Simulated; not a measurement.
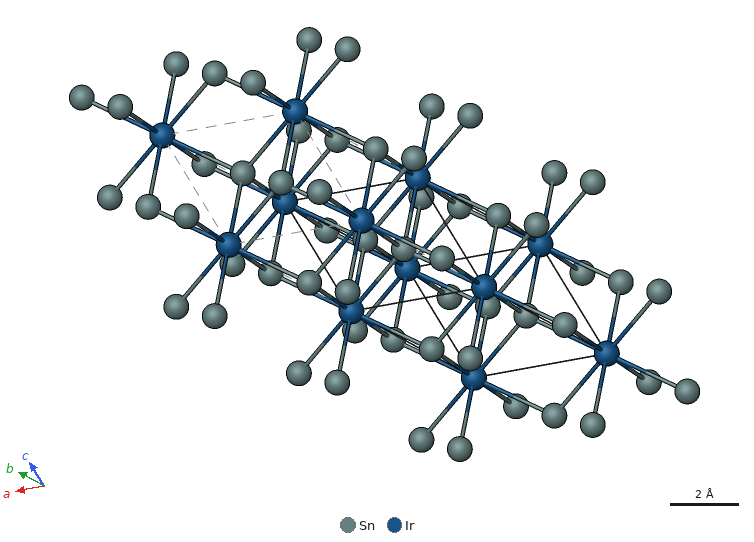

Ball-and-stick model, viewed from a general direction. A block of 1×2×1 cells is shown, with one simulation cell in solid outline. The bonded neighbours beyond the faces are included.

This input was run:
```yaml
crystal:
  lattice:
    - [0.0, 3.13455297, 3.13455297]
    - [3.13455297, 0.0, 3.13455297]
    - [3.13455297, 3.13455297, 0.0]
  atoms:
    - { symbol: Sn, position: [0.25, 0.25, 0.25] }
    - { symbol: Sn, position: [0.75, 0.75, 0.75] }
    - { symbol: Ir, position: [0.0, 0.0, 0.0] }
basis:
  ecutwfc: 420
kpoints:
  mp_grid: { grid: [12, 12, 12] }
hamiltonian:
  xc: pbe
scf:
  occupations: { method: gaussian, width: 0.1 }
output:
  forces: true
  stress: true
  eigenvalues: true
```
Run as:
```sh
dft run input.yaml --threads 1 --pin off --max-ram 1331MiB --backend cpu --events-out ev --progress --plain --runs-dir out
```

Setup: DFT PBE, scalar-relativistic, plane waves, PAW; a basis cut at 420 eV, a 12×12×12 grid in reciprocal space, Gaussian smearing of 0.1 eV, no spin polarisation.

Question: What is the electronic character?

Answer: No gap: in this calculation bands cross the Fermi level.

Question: Would the cell expand or shrink if it could?

Answer: The computed pressure is 10.5 GPa (compressed: it would expand).

Starting structure: a structure as deposited in the Crystallography Open Database. The cell was then strained or its atoms displaced on purpose. The program was used for an electronic-structure calculation on it.

At this level of theory the cell isn't at rest (compressed, at 11 GPa), so its distances can differ from those at equilibrium, the more so the softer the solid.

Time and hardware: the PBE single point behind this (3 atoms in its input) needed 7.5 s of wall time on one thread (processor not recorded). The program was a development build.
